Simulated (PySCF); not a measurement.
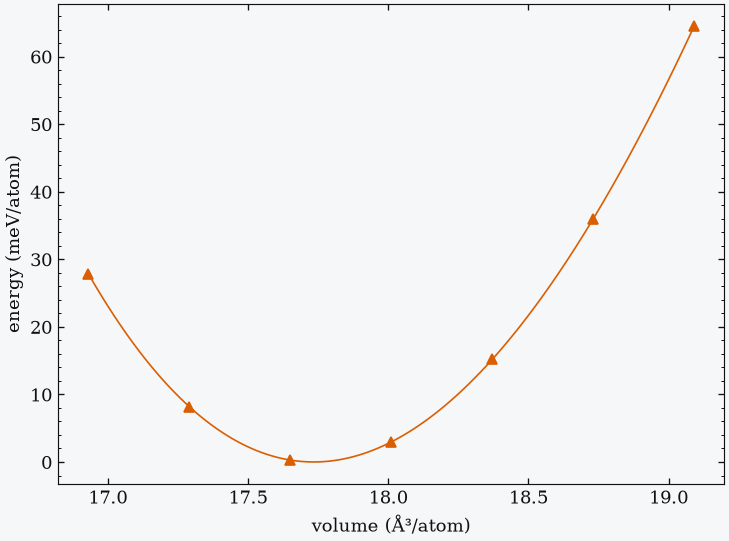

Plotted: energy against volume.

How it was computed, with PySCF 2.14.0: periodic DFT in Gaussian orbitals, no spin polarisation; energies at scaled volumes of the given cell, shape and fractions fixed, counted from the fit's minimum, third-order Birch-Murnaghan fit. Level: PBEsol.

**For which of these solids was it computed?**
A. Pb, Fm-3m (No. 225)
B. Ta, Im-3m (No. 229)
C. InP, F-43m (No. 216)
D. AlAs, F-43m (No. 216)

B, Ta: energy from 0.28 meV/atom to 64.53 meV/atom, V0 17.73 Å³/atom, B0 226 GPa. The others give: InP, energy from 0.12 meV/atom to 55.21 meV/atom, V0 26.12 Å³/atom, B0 64.4 GPa; AlAs, energy from 0.03 meV/atom to 52.39 meV/atom, V0 23.52 Å³/atom, B0 68.5 GPa; Pb, energy from 0.04 meV/atom to 50.81 meV/atom, V0 31.62 Å³/atom, B0 44.5 GPa.

For InP, limits of the calculation: coarse k mesh; the fit and the printed pressures may not fully agree, or the minimum may lie near the end of the range.

For Pb, limits of the calculation: spin-orbit coupling left out, heavy elements.

For Ta, limits of the calculation: coarse k mesh.

Time and hardware: 4 timed runs behind this took 6.1 to 38 min of wall time each, on 2 to 4 threads of AMD EPYC 7R43 (Zen 3) or Intel Xeon at 2.5 GHz (Skylake/Cascade Lake). The hosts were shared, so the times are rough.
